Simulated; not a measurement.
Consider Al24P25 (cell charge +1, with a compensating background) (cell with a defect).

Al24P25 (cell charge +1, with a compensating background) (cell with a defect), 49 atoms, a = 10.06 Å, b = 10.06 Å, c = 10.06 Å, α = 84.05°, β = 84.05°, γ = 84.05°.

Level of theory: DFT PBE, scalar-relativistic, plane waves, PAW.

Q: What can the converged valence pseudo-density and electron localisation function tell about the bonding?

A: Al–P (2.35 Å): the density is about 0.54 e/Å³ at the midpoint; the ELF peaks at about 0.95 between the atoms.
Al–P (2.38 Å): ρ is about 0.5 e/Å³ halfway; the ELF peaks at about 0.95 between the atoms, as expected for localised, covalent bonding.

Q: Does the calculation make it a metal, or give it a gap?

A: It is gapped, with a Kohn–Sham gap of 1.2 eV on the k-point mesh, an upper bound to the gap of this method.

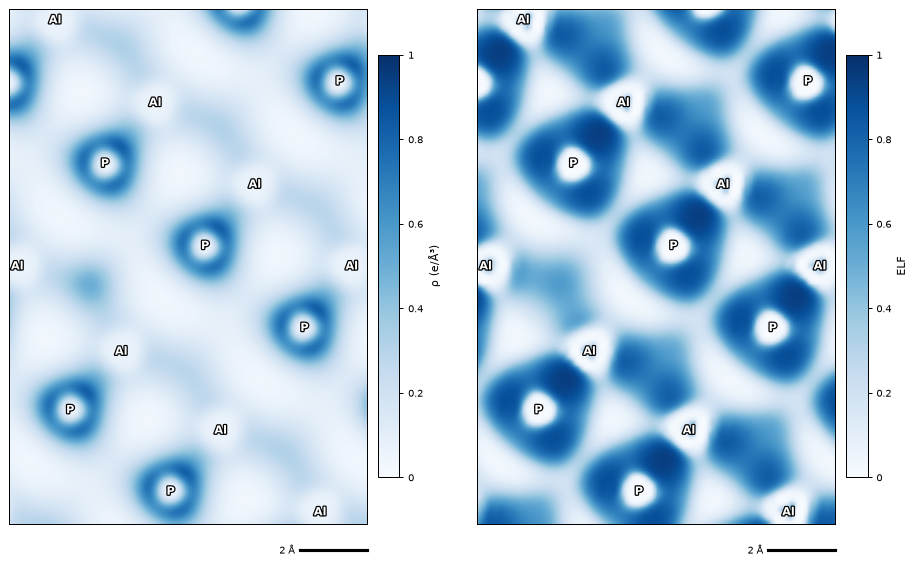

Computed valence pseudo-density and electron localisation function on the (11̄0) plane of the calculation cell, in this order. 

In a PAW calculation such maps are meaningful between the atoms, not at the nuclei.

A run of the PBE relaxation behind this (49 atoms in its input) took 2.3 min of wall time on 4 threads of Arm Neoverse V2, with a peak memory of 1.7 GiB. The command was `dft run input.yaml --threads 4 --pin off --max-ram 6144MiB --backend cpu --events-out ev --progress --plain --runs-dir out`. The host was shared, and the program was a development build.
